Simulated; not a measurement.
# NbN: a line through an energy map

One line of a two-coordinate grid on NbN (P6_3/mmc, No. 194; 4 atoms in the cell): lattice constant a (and b) is varied, at lattice constant c = 5.754 Å.

Method: DFT PBE, scalar-relativistic, plane waves, PAW.

16 further runs of the same task are left out: 16 set aside as unsound or not needed.

### Step 1. The system as given

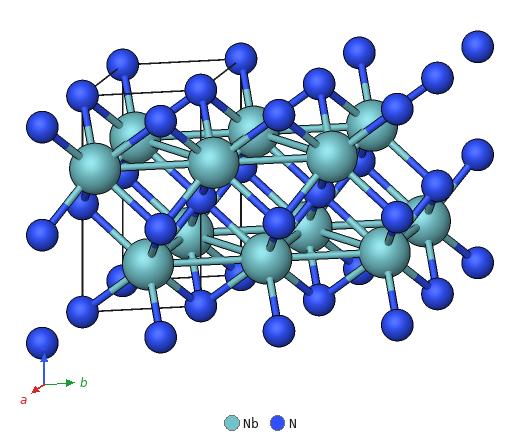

The starting structure, seen slightly off an axis (niobium teal, nitrogen blue). 2×3×1 cells are drawn. Atoms on the faces are drawn again on the opposite ones.

Structure file:

```cif
data_structure
_symmetry_space_group_name_H-M 'P6_3/mmc'
_symmetry_Int_Tables_number 194
_cell_length_a 2.9833
_cell_length_b 2.9833
_cell_length_c 5.5685
_cell_angle_alpha 90.000
_cell_angle_beta 90.000
_cell_angle_gamma 120.000
_cell_volume 42.92
loop_
_atom_site_label
_atom_site_type_symbol
_atom_site_symmetry_multiplicity
_atom_site_Wyckoff_symbol
_atom_site_fract_x
_atom_site_fract_y
_atom_site_fract_z
_atom_site_occupancy
Nb1 Nb 2 c 0.33333 0.66667 0.25000 1
N1 N 2 a 0.00000 0.00000 0.00000 1
```

This cell was relaxed beforehand with the same method: volume 10.73 Å³/atom, gap on the mesh none (metal).

### Step 2. The scan

The energy is mapped over the lattice constants a and c of the conventional cell.

- lattice constant a (and b): 7 values from 2.775 to 3.192 Å
- lattice constant c: 7 values from 5.290 to 5.847 Å

Nothing else is relaxed (symmetry fixes all fractional coordinates). Energies count from the relaxed crystal. Points are written as (first, second).

### Step 3. Grid point (2.775 Å, 5.754 Å)

input.yaml

```yaml
crystal:
  lattice:
    - [2.7745, 0.0, 0.0]
    - [-1.38725, 2.4027874828, 0.0]
    - [0.0, 0.0, 5.7541]
  atoms:
    - { symbol: Nb, position: [0.3333333333, 0.6666666667, 0.25] }
    - { symbol: Nb, position: [0.6666666667, 0.3333333333, 0.75] }
    - { symbol: "N", position: [0.0, 0.0, 0.0] }
    - { symbol: "N", position: [0.0, 0.0, 0.5] }
basis:
  ecutwfc: 520.0
kpoints:
  mp_grid: { grid: [15, 15, 8] }
hamiltonian:
  xc: pbe
  pseudopotentials: { kind: paw, paw: { folder: soft_1 } }
scf:
  occupations: { method: gaussian, width: 0.15 }
output:
  forces: true
  stress: true
  eigenvalues: true
```

Command:

```sh
dft run input.yaml --threads 2 --pin off --max-ram 4096MiB --backend cpu --events-out ev --progress --plain --runs-dir out
```

The log of the run, shortened:

```text
Warning: RAYON_NUM_THREADS=2 ignored (pool sized by the plan → 2); use --threads N
[...]
Pseudopotentials: kind: paw
Pseudopotential: Nb, paw, valence charge 13, recommended cutoff 420 eV (normal), <dir>
Pseudopotential: N, paw, valence charge 5, recommended cutoff 420 eV (normal), <dir>
Functional definition: PBE
[...]
Crystal: 4 atoms, lattice volume = 38.360 Å³
Basis set: ecut = 520 eV, 1017 PW (Γ), exchange–correlation on 48×48×90 points (8 copies of the dense FFT grid, shifted against one another)
Bands: 22, of which v1, the nominal top of the filled ones, is band 18 counted from 1 (17 counted from 0)
Symmetry: 24 space group operations
Space group: P63/mmc (ITA 194), of the structure as read, at distance tolerance 3.4e-5 Å
k-points: 135 of 1800
[...]
SCF iter   1: F=—  HF=-9877.357293 eV  |F-HF|=—  |Δ(HF+E_count)|=         —  Δρ=1.14e-1  dr2=5.48e0  ethr=3.10e-3  ⟨swp⟩=4.9  Hψ=12776  notcnv=0
[...]
SCF iter   7: F=-9876.030533 eV  HF=-9876.030533 eV  |F-HF|=1.15e-8  |Δ(HF+E_count)|=   2.28e-7  Δρ=1.29e-5  dr2=5.24e-8  ethr=2.78e-10  ⟨swp⟩=6.4  Hψ=14132  notcnv=0
[...]
SCF converged after 7 iterations
Free energy (F): -9876.030533 eV
[...]
E sigma→0 (E₀):  -9876.027294 eV
Entropy (-TS):   -0.006478 eV (-1.620 meV/atom)
Fermi energy:    22.229726 eV
[...]
--- Forces (eV/Å), atoms counted from 1 ---
  atom   1  Nb     0.00000000     0.00000000     0.00000000
  atom   2  Nb    -0.00000000    -0.00000000    -0.00000000
  atom   3  N      0.00000000     0.00000000    -0.00000000
  atom   4  N      0.00000000     0.00000000    -0.00000000
[...]
--- Stress (GPa, compression-positive) ---
       66.155308      -0.000000      -0.000000
        0.000000      66.155308      -0.000000
        0.000000      -0.000000       6.387820
  P = ⅓ Tr σ = 46.2328 GPa (462.328 kbar)
--- Band table (eV; the first three rows and the last of 135) ---
  k-point 0: bands = ["-33.5013", "-33.4237", "-10.3824", "-9.4542", "-8.6314", "-8.6314", "-8.6104", "-8.6104", "4.5584", "7.2991", "13.4150", "17.6698", "17.6698", "18.4505", "18.8228", "18.8228", "19.0348", "21.3185", "21.3185", "22.5008", "23.7270", "23.7270"]
[...]
```

Wall time 7.6 s (2 threads of Arm Neoverse N1, shared host); peak memory 0.39 GiB.

On the map this point reads 271 meV/atom.

### Step 4. Point (2.844 Å, 5.754 Å)

Changes to input.yaml since step 3:

```diff
@@ -2,4 +2,4 @@
   lattice:
-    - [2.7745, 0.0, 0.0]
-    - [-1.38725, 2.4027874828, 0.0]
+    - [2.8441, 0.0, 0.0]
+    - [-1.42205, 2.4630628509, 0.0]
     - [0.0, 0.0, 5.7541]
```

Command:

```sh
dft run input.yaml --threads 2 --pin off --max-ram 4096MiB --backend cpu --events-out ev --progress --plain --runs-dir out
```

The log of the run, shortened:

```text
Warning: RAYON_NUM_THREADS=2 ignored (pool sized by the plan → 2); use --threads N
[...]
[... 4 set-up lines as earlier in the session ...]
[...]
Crystal: 4 atoms, lattice volume = 40.309 Å³
Basis set: ecut = 520 eV, 1065 PW (Γ), exchange–correlation on 48×48×90 points (8 copies of the dense FFT grid, shifted against one another)
Bands: 22, of which v1, the nominal top of the filled ones, is band 18 counted from 1 (17 counted from 0)
[... 2 set-up lines as earlier in the session ...]
k-points: 135 of 1800
[...]
SCF iter   1: F=—  HF=-9877.996727 eV  |F-HF|=—  |Δ(HF+E_count)|=         —  Δρ=1.09e-1  dr2=5.59e0  ethr=3.10e-3  ⟨swp⟩=5.0  Hψ=12552  notcnv=0
[...]
SCF iter   8: F=-9876.654602 eV  HF=-9876.654602 eV  |F-HF|=1.29e-9  |Δ(HF+E_count)|=   4.36e-9  Δρ=2.93e-6  dr2=3.49e-9  ethr=2.78e-10  ⟨swp⟩=4.0  Hψ=9723  notcnv=0
[...]
SCF converged after 8 iterations
Free energy (F): -9876.654602 eV
[...]
E sigma→0 (E₀):  -9876.651261 eV
Entropy (-TS):   -0.006682 eV (-1.670 meV/atom)
Fermi energy:    21.115895 eV
[...]
--- Forces (eV/Å), atoms counted from 1 ---
  atom   1  Nb     0.00000000     0.00000000     0.00000000
  atom   2  Nb    -0.00000000    -0.00000000    -0.00000000
  atom   3  N      0.00000000     0.00000000     0.00000000
  atom   4  N      0.00000000     0.00000000     0.00000000
[...]
--- Stress (GPa, compression-positive) ---
       37.526306      -0.000000       0.000000
        0.000000      37.526306      -0.000000
       -0.000000      -0.000000      -4.814653
  P = ⅓ Tr σ = 23.4127 GPa (234.127 kbar)
--- Band table (eV; the first three rows and the last of 135) ---
[... band rows left out ...]
[...]
```

Run time: 8.5 s. Hardware: 2 threads of Arm Neoverse N1, shared host; peak memory 0.4 GiB.

That is 115 meV/atom from the zero.

### Step 5. The run at (2.914 Å, 5.754 Å)

Changes to input.yaml since step 4:

```diff
@@ -2,4 +2,4 @@
   lattice:
-    - [2.8441, 0.0, 0.0]
-    - [-1.42205, 2.4630628509, 0.0]
+    - [2.9137, 0.0, 0.0]
+    - [-1.45685, 2.523338219, 0.0]
     - [0.0, 0.0, 5.7541]
@@ -23 +23,5 @@
   eigenvalues: true
+  write_density: true
+  write_potential: true
+  elf: true
+  volumetric_format: npy
```

Command:

```sh
dft run input.yaml --threads 2 --pin off --max-ram 4096MiB --backend cpu --events-out ev --progress --plain --runs-dir out
```

The log of the run, shortened:

```text
[...]
SCF converged after 8 iterations
Free energy (F): -9876.971132 eV
[...]
E sigma→0 (E₀):  -9876.967563 eV
Entropy (-TS):   -0.007138 eV (-1.784 meV/atom)
Fermi energy:    20.077390 eV
[...]
--- Forces (eV/Å), atoms counted from 1 ---
  atom   1  Nb     0.00000000     0.00000000     0.00000000
  atom   2  Nb    -0.00000000    -0.00000000    -0.00000000
  atom   3  N      0.00000000     0.00000000    -0.00000000
  atom   4  N      0.00000000     0.00000000    -0.00000000
[...]
--- Stress (GPa, compression-positive) ---
       14.172233      -0.000000      -0.000000
        0.000000      14.172233       0.000000
       -0.000000       0.000000     -13.071465
  P = ⅓ Tr σ = 5.0910 GPa (50.910 kbar)
--- Band table (eV; the first three rows and the last of 135) ---
  k-point 0: bands = ["-35.8227", "-35.7616", "-12.4808", "-11.7656", "-11.2530", "-11.2530", "-11.2289", "-11.2289", "2.8851", "5.2181", "11.5594", "15.4615", "15.4615", "16.5212", "16.5212", "16.9116", "17.1675", "19.1818", "19.1818", "20.5806", "20.9707", "20.9707"]
[...]
```

Wall time 12 s (2 threads of Arm Neoverse N1, shared host); peak memory 0.41 GiB.

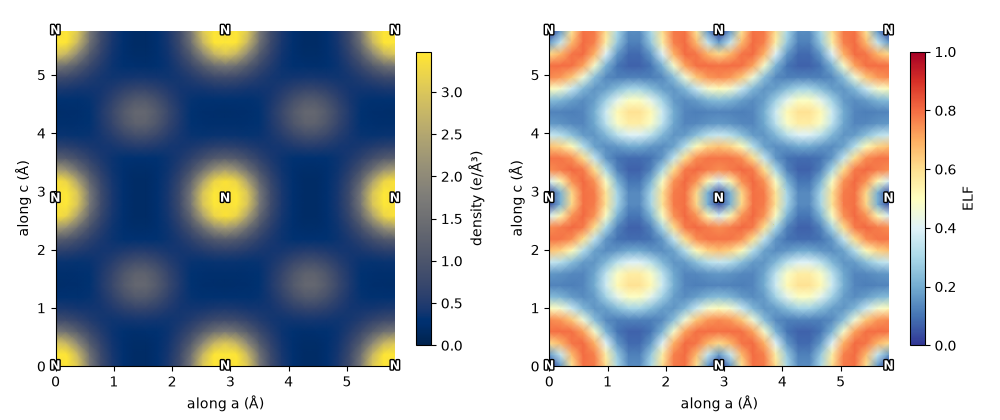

Density (left) and ELF (right) in a lattice plane of the grid's cell (edges 2.91 and 5.75 Å, at 0.000 of the third edge), which holds N. Only atoms in the plane are labelled. Both are smooth fields of the valence electrons: close to the nuclei they are not physical.

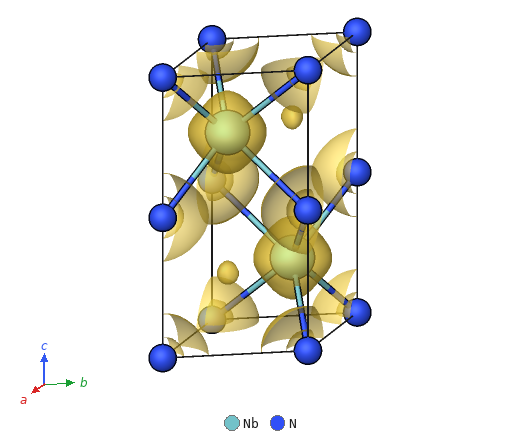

Surface of ELF = 0.65, drawn in one cell.

The highest ELF values outside the cores: 0.81 in the shell around N, 0.6 Å from N; 0.71 between the atoms, 1.7 Å from Nb.

Energy on the map's scale: 36 meV/atom.

### Step 6. Grid point (2.983 Å, 5.754 Å)

Changes to input.yaml since step 5:

```diff
@@ -2,4 +2,4 @@
   lattice:
-    - [2.9137, 0.0, 0.0]
-    - [-1.45685, 2.523338219, 0.0]
+    - [2.9833220053, 0.0, 0.0]
+    - [-1.4916610027, 2.5836326442, 0.0]
     - [0.0, 0.0, 5.7541]
@@ -23,5 +23 @@
   eigenvalues: true
-  write_density: true
-  write_potential: true
-  elf: true
-  volumetric_format: npy
```

Command:

```sh
dft run input.yaml --threads 2 --pin off --max-ram 4096MiB --backend cpu --events-out ev --progress --plain --runs-dir out
```

The log of the run, shortened:

```text
Warning: RAYON_NUM_THREADS=2 ignored (pool sized by the plan → 2); use --threads N
[...]
[... 4 set-up lines as earlier in the session ...]
[...]
Crystal: 4 atoms, lattice volume = 44.351 Å³
Basis set: ecut = 520 eV, 1209 PW (Γ), exchange–correlation on 48×48×90 points (8 copies of the dense FFT grid, shifted against one another)
Bands: 22, of which v1, the nominal top of the filled ones, is band 18 counted from 1 (17 counted from 0)
[... 1 set-up line as earlier in the session ...]
Space group: P63/mmc (ITA 194), of the structure as read, at distance tolerance 3.5e-5 Å
k-points: 135 of 1800
[...]
SCF iter   1: F=—  HF=-9878.399829 eV  |F-HF|=—  |Δ(HF+E_count)|=         —  Δρ=1.01e-1  dr2=5.81e0  ethr=3.10e-3  ⟨swp⟩=5.0  Hψ=12421  notcnv=0
[...]
SCF iter   8: F=-9877.026963 eV  HF=-9877.026963 eV  |F-HF|=2.70e-9  |Δ(HF+E_count)|=   1.04e-9  Δρ=3.43e-6  dr2=5.70e-9  ethr=2.78e-10  ⟨swp⟩=4.8  Hψ=10584  notcnv=0
[...]
SCF converged after 8 iterations
Free energy (F): -9877.026963 eV
[...]
E sigma→0 (E₀):  -9877.022866 eV
Entropy (-TS):   -0.008194 eV (-2.048 meV/atom)
Fermi energy:    19.100791 eV
[...]
--- Forces (eV/Å), atoms counted from 1 ---
  atom   1  Nb     0.00000000     0.00000000     0.00000000
  atom   2  Nb    -0.00000000    -0.00000000     0.00000000
  atom   3  N     -0.00000000     0.00000000     0.00000000
  atom   4  N      0.00000000    -0.00000000     0.00000000
[...]
--- Stress (GPa, compression-positive) ---
       -4.654989       0.000000       0.000000
       -0.000000      -4.654989       0.000000
        0.000000       0.000000     -19.111810
  P = ⅓ Tr σ = -9.4739 GPa (-94.739 kbar)
--- Band table (eV; the first three rows and the last of 135) ---
[... band rows left out ...]
[...]
```

Run time: 8.3 s. Hardware: 2 threads of Arm Neoverse N1, shared host; peak memory 0.41 GiB.

Energy on the map's scale: 22 meV/atom.

### Step 7. The run at (3.123 Å, 5.754 Å)

Changes to input.yaml since step 6:

```diff
@@ -2,4 +2,4 @@
   lattice:
-    - [2.9833220053, 0.0, 0.0]
-    - [-1.4916610027, 2.5836326442, 0.0]
+    - [3.1225, 0.0, 0.0]
+    - [-1.56125, 2.7041643233, 0.0]
     - [0.0, 0.0, 5.7541]
```

Command:

```sh
dft run input.yaml --threads 2 --pin off --max-ram 4096MiB --backend cpu --events-out ev --progress --plain --runs-dir out
```

The log of the run, shortened:

```text
[...]
SCF converged after 8 iterations
Free energy (F): -9876.520514 eV
[...]
E sigma→0 (E₀):  -9876.514663 eV
Entropy (-TS):   -0.011702 eV (-2.925 meV/atom)
Fermi energy:    17.304320 eV
[...]
--- Forces (eV/Å), atoms counted from 1 ---
  atom   1  Nb    -0.00000000    -0.00000000     0.00000000
  atom   2  Nb    -0.00000000     0.00000000    -0.00000000
  atom   3  N     -0.00000000     0.00000000     0.00000000
  atom   4  N     -0.00000000     0.00000000     0.00000000
[...]
--- Stress (GPa, compression-positive) ---
      -31.289237       0.000000      -0.000000
        0.000000     -31.289237      -0.000000
       -0.000000      -0.000000     -26.612943
  P = ⅓ Tr σ = -29.7305 GPa (-297.305 kbar)
--- Band table (eV; the first three rows and the last of 135) ---
  k-point 0: bands = ["-38.8990", "-38.8560", "-15.3147", "-14.8286", "-14.5667", "-14.5667", "-14.5397", "-14.5397", "0.8059", "2.7079", "9.3920", "12.7195", "12.7195", "13.7121", "13.7121", "14.9284", "14.9595", "16.4248", "16.4248", "17.5135", "17.5135", "17.8903"]
[...]
```

Run time: 9.5 s. Hardware: 2 threads of Arm Neoverse N1, shared host; peak memory 0.42 GiB.

Energy on the map's scale: 149 meV/atom.

### Step 8. Grid point (3.192 Å, 5.754 Å)

Changes to input.yaml since step 7:

```diff
@@ -2,4 +2,4 @@
   lattice:
-    - [3.1225, 0.0, 0.0]
-    - [-1.56125, 2.7041643233, 0.0]
+    - [3.1922, 0.0, 0.0]
+    - [-1.5961, 2.7645262939, 0.0]
     - [0.0, 0.0, 5.7541]
```

Command:

```sh
dft run input.yaml --threads 2 --pin off --max-ram 4096MiB --backend cpu --events-out ev --progress --plain --runs-dir out
```

The log of the run, shortened:

```text
[...]
SCF converged after 8 iterations
Free energy (F): -9876.027797 eV
[...]
E sigma→0 (E₀):  -9876.020972 eV
Entropy (-TS):   -0.013651 eV (-3.413 meV/atom)
Fermi energy:    16.472638 eV
[...]
--- Forces (eV/Å), atoms counted from 1 ---
  atom   1  Nb     0.00000000     0.00000000     0.00000000
  atom   2  Nb    -0.00000000    -0.00000000    -0.00000000
  atom   3  N      0.00000000     0.00000000    -0.00000000
  atom   4  N      0.00000000    -0.00000000     0.00000000
[...]
--- Stress (GPa, compression-positive) ---
      -40.242575       0.000000      -0.000000
        0.000000     -40.242575       0.000000
       -0.000000       0.000000     -28.809793
  P = ⅓ Tr σ = -36.4316 GPa (-364.316 kbar)
--- Band table (eV; the first three rows and the last of 135) ---
  k-point 0: bands = ["-39.8196", "-39.7814", "-16.1744", "-15.7457", "-15.5339", "-15.5339", "-15.5064", "-15.5064", "0.2070", "1.9997", "8.7929", "11.9313", "11.9313", "12.9146", "12.9146", "14.2944", "14.3728", "15.6066", "15.6066", "16.5111", "16.5111", "17.0492"]
[...]
```

It took 9.7 s on 2 threads of Arm Neoverse N1, shared host; peak memory 0.42 GiB.

On the map this point reads 272 meV/atom.

### Step 9. The line in numbers

```
lattice constant a (and b) (Å)  step  energy (meV/atom)  slope (meV/atom per Å)  pressure (GPa)
                         2.775     3                271                   −2854              46
                         2.844     4                115                   −1660              23
                         2.914     5                 36                    −642               5
                         2.983     6                 22                     216              −9
                         3.053     –                 63                     931             −21
                         3.123     7                149                    1519             −30
                         3.192     8                272                    1998             −36
```

Energies count from the relaxed crystal. Rows without a step come from runs not printed here or follow by symmetry. Slopes come from the forces (and the stress, where the cell changes), not from differences of energies.

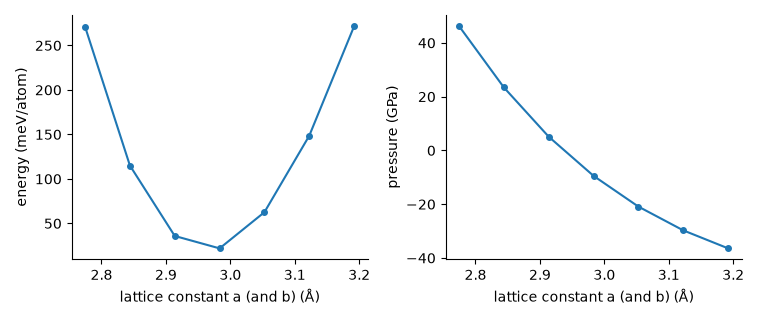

Energy and pressure along the line.

What this shows: Along the line the energy is lowest at 2.983 Å, 22 meV/atom from the zero. Energies and slopes round the minimum, fitted together, put the minimum at 2.9645 Å, with a curvature of about 12000 meV/atom per Å². The highest point computed, at 3.192 Å, lies 250 meV/atom above the lowest. This is one cut through a surface in two coordinates; the map's lowest point lies off it.
